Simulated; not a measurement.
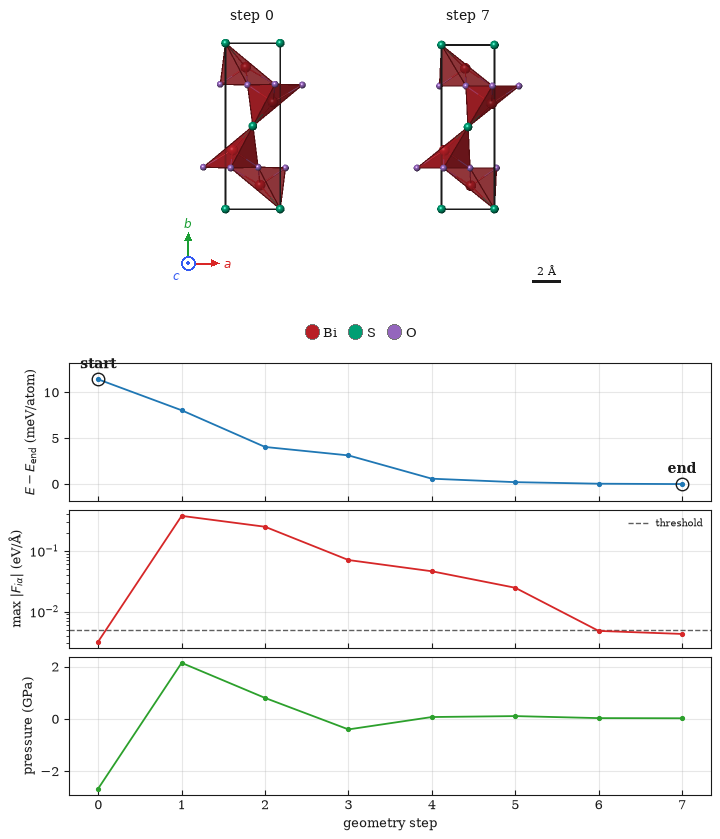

First and last geometry of a relaxation of crystalline Bi₂SO₂ (set up in Pnnm), with the history of the run. Style: polyhedral. Shown: the cell of the calculation, along the c axis.

Case: relaxed again under DFT PBE+D3(BJ), scalar-relativistic, plane waves, PAW.

Computed with DFT PBE+D3(BJ), scalar-relativistic, plane waves, PAW. (plane-wave cutoff 420 eV; k-point mesh 8 × 4 × 8; occupations gaussian; smearing width 0.02 eV; no spin polarisation; cell and atoms relaxed; force threshold 0.005 eV/Å; at most 50 steps)

Question: Did the run converge, and what did it change?

Answer: The run was cut off at its time limit before it had confirmed the relaxation, so the last structure need not be the relaxed one. After 7 geometry steps the energy has fallen by 11.4 meV per atom. The largest force component goes from 0.0032 to 0.0043 eV/Å. The pressure goes from −2.66 to 0.03 GPa. The largest moves relative to the cell, 0.30 Å, are those of Bi atoms. By element the largest moves are Bi 0.30 Å, O 0.22 Å. S stays in place. Cell: a 3.982 → 3.854 Å (−3.2 %), b 12.082 → 11.946 Å (−1.1 %), c 3.886 → 3.839 Å (−1.2 %). Volume −5.5 %. Some distances before and after: Bi–O 2.471 → 2.363 Å, Bi–S 2.997 → 3.088 Å, Bi–O 2.230 → 2.269 Å, Bi–O 2.343 → 2.315 Å. Bond angles that change, for instance: S–Bi–O 153.0° → 146.7°, S–Bi–O 135.8° → 140.1°, Bi–S–Bi 99.2° → 103.1°. The space group stays Pnnm (No. 58). The run took 4.4 min on 2 threads of Arm Neoverse V2 (shared host), peak memory 0.86 GiB.

| step | E − E(0), meV/atom | largest force component, eV/Å | pressure, GPa | volume, Å³/atom |
| --- | --- | --- | --- | --- |
| 0 | 0.00 | 0.0032 | -2.66 | 18.695 |
| 1 | -3.37 | 0.3777 | 2.15 | 17.421 |
| 2 | -7.37 | 0.2500 | 0.81 | 17.946 |
| 3 | -8.29 | 0.0708 | -0.40 | 18.012 |
| 4 | -10.84 | 0.0462 | 0.07 | 17.748 |
| 5 | -11.21 | 0.0247 | 0.11 | 17.702 |
| 6 | -11.38 | 0.0048 | 0.03 | 17.687 |
| 7 | -11.42 | 0.0043 | 0.03 | 17.674 |
